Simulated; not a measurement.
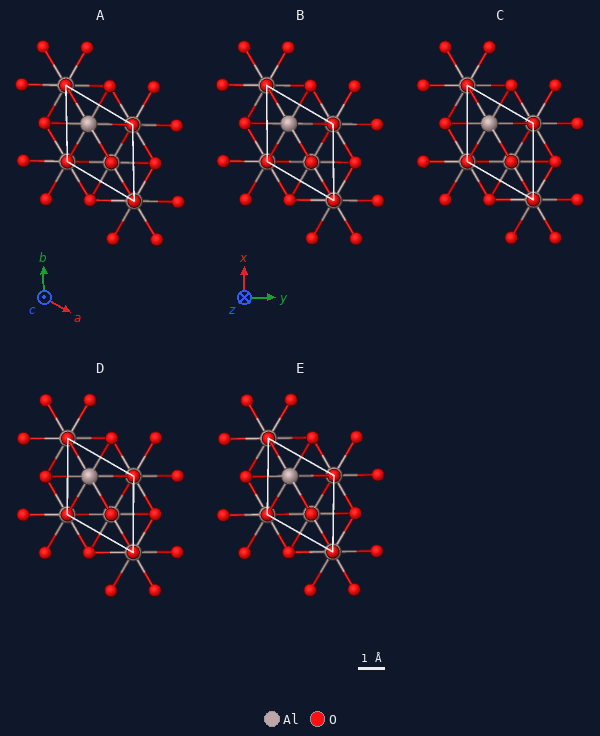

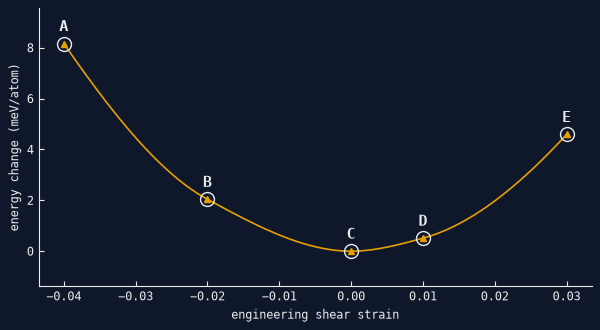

Crystalline Al$_{2}$O$_{3}$ (R3m): the cell is strained in shear in the xy plane, with the atoms kept at their fractional coordinates. x, y and z are the Cartesian axes of the input. The lettered frames are marked on the plot. A ball-and-stick model of the conventional cell (3 times the calculation's cell), seen along the c axis. Lengths and directions refer to the drawn axes.

Theory: DFT r2SCAN, scalar-relativistic, plane waves, PAW. Set-up: plane-wave cutoff 500 eV; k-point mesh 12 × 12 × 12; occupations gaussian; smearing width 0.05 eV; no spin polarisation. Energies (free energies at the smearing named) are counted from the relaxed crystal.

Question: Describe the profile.

Answer: The lowest computed point lies at the strain 0.00 (0.0 meV/atom). The curvature at zero strain, (1/V) d²E/dε², is about 180 GPa; it is C₆₆ with clamped ions. The distortion takes the space group from R3m to P1. At the strain −0.04 the cell of the drawing goes a 3.003 → 3.055 Å, b 3.003 → 3.003 Å, γ 120.0° → 121.7°.

The computed points:

| engineering shear strain | energy change (meV/atom) |
| --- | --- |
| −0.040 | 8.2 |
| −0.020 | 2.0 |
| 0.000 | 0.0 |
| 0.010 | 0.5 |
| 0.030 | 4.6 |

Time and hardware: 5 of the runs behind this (r2SCAN single point; inputs of 5 atoms) took 13 s to 3.2 min of wall time each (median 1.7 min), on 1 to 2 threads of Intel Xeon Platinum 8259CL (Skylake/Cascade Lake) or Intel Xeon at 2.7 GHz. The hosts were shared, so the times are rough. The program was a development build.
